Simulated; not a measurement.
```
Sc
1.0
     3.27748    0.00000    0.00000
    -1.63874    2.83838    0.00000
     0.00000    0.00000    5.08226
Sc
2
Direct
  0.33333 0.66667 0.25000
  0.66667 0.33333 0.75000
```

Space group P6₃/mmc; a cell that goes back to a database of computed crystals (as listed there, or changed since), not necessarily the ambient phase.

Level of theory: DFT PBEsol, scalar-relativistic, plane waves, PAW.

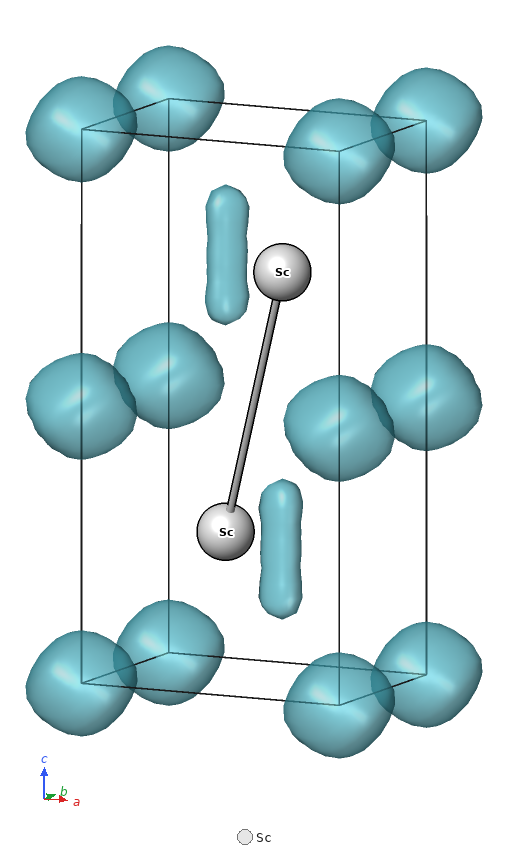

Sc. Isosurface of the electron localisation function at 0.7 (cyan), seen at an oblique angle. Core shells and regions of very low density are left out. Sticks mark near contacts.

**Describe the localisation domains.**

The ELF exceeds this value in four pockets between the atoms, centred on no nucleus (multi-centre or interstitial), counted in one cell of 2 atoms. Regions shared between cells count once. There are no localised bonds or lone pairs at this value. Along the contacts the grid gives the following. Sc–Sc (3.17 Å): the ELF is about 0.20 at the midpoint (no shared electron pair shows on this line). Sc–Sc (3.28 Å): the ELF is about 0.30 at the midpoint; no shared electron pair shows on this line.

**Does the calculation give a band gap?**

It is gapless in this calculation (a metal or semimetal).

Cost: the PBEsol cell relaxation behind this (2 atoms in its input) took 12 s of wall time on one thread of AMD EPYC 7R43 (Zen 3), with a peak memory of 0.42 GiB. The command was `dft run input.yaml --threads 1 --pin off --max-ram 2560MiB --backend cpu --events-out ev --progress --plain --runs-dir out`. The host was shared, and the program was a development build.
